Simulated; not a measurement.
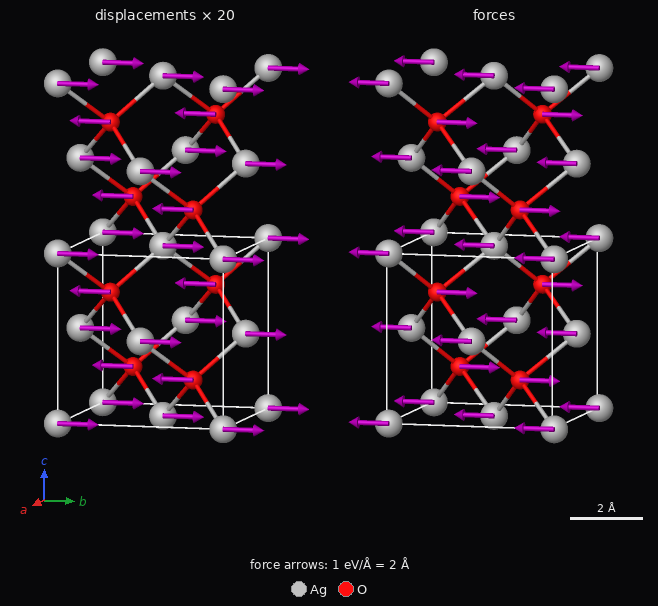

Left: crystalline AgO (set up in F-43m), with purple arrows for the displacements applied to it. Right: the displaced structure with the computed forces. A ball-and-stick model of the conventional cell (4 times the calculation's cell), repeated 1 × 1 × 2 with one cell outlined, seen slightly off an axis. Lengths and directions refer to the drawn axes.

Theory: DFT, PBE, PAW with the program's default frozen-core files, scalar-relativistic. Settings: plane-wave cutoff 420 eV; k-point mesh 9 × 9 × 9; occupations fermi dirac; smearing width 0.02 eV; no spin polarisation.

Question: Describe the distortion and the response.

Answer: Atoms are displaced by 0.06 Å: Ag 0.06 Å along +b, O 0.06 Å along −b. No relaxation follows. It costs 18.0 meV per atom. The pressure goes from 17.9 to 18.8 GPa. The principal stresses (compression positive) are 25.7 GPa along [1 0 1], 18.3 GPa along b, 12.4 GPa along [1 0 −1]. The largest forces, 0.59 eV/Å, act on Ag and O; on the O atom it points along +b. The forces point straight back along the displacements (cosine −1.00). Near-neighbour distances before and after: Ag–O 2.085 → 2.018 to 2.157 Å. The space group (tolerance 0.01 Å) goes from F-43m (No. 216) to Imm2 (No. 44).

Run times: of two timed runs behind this (inputs of 2 atoms), the shorter needed 4.7 s of wall time and the longer 18 s, on one thread (processor not recorded). The program was a development build.
